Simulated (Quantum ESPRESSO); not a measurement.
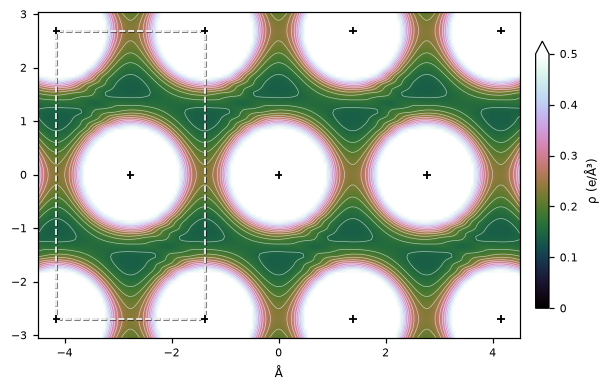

The valence charge density (pseudo) on a plane through atoms (crosses mark nuclei in the plane).

Level of theory: Quantum ESPRESSO, Kohn-Sham DFT of a periodic cell, PBEsol, GBRV 1.5 PBEsol.

Candidates:
A. Co, a = 2.47 Å, b = 2.47 Å, c = 4.02 Å, α = 90.00°, β = 90.00°, γ = 120.00°. Space group P6₃/mmc; a cell that goes back to a database of computed crystals (as listed there, or changed since), not necessarily the ambient phase; computed pressure about −5 GPa in this cell; spin-polarised.
B. Ga, a = 2.77 Å, b = 2.77 Å, c = 4.62 Å, α = 90.00°, β = 90.00°, γ = 90.00°. Space group I4/mmm; a cell that goes back to a database of computed crystals (as listed there, or changed since), not necessarily the ambient phase.
C. HfN, a = 4.51 Å, b = 4.51 Å, c = 4.51 Å, α = 90.00°, β = 90.00°, γ = 90.00°. Space group Fm-3m; computed pressure about −3 GPa in this cell.

Which candidate gave the map?

Answer. Candidate B: Ga on the (011̄) plane of the conventional cell, which holds Ga. Ga–Ga (2.77 Å): ρ is about 0.23 e/Å³ halfway.

Timing: 3 timed runs behind this (PBEsol single point) took 9.6 to 42 s of wall time each, on 2 MPI ranks of Arm Neoverse V1 or Arm Neoverse V2. The hosts were shared with other jobs. The version of Quantum ESPRESSO was 7.5.
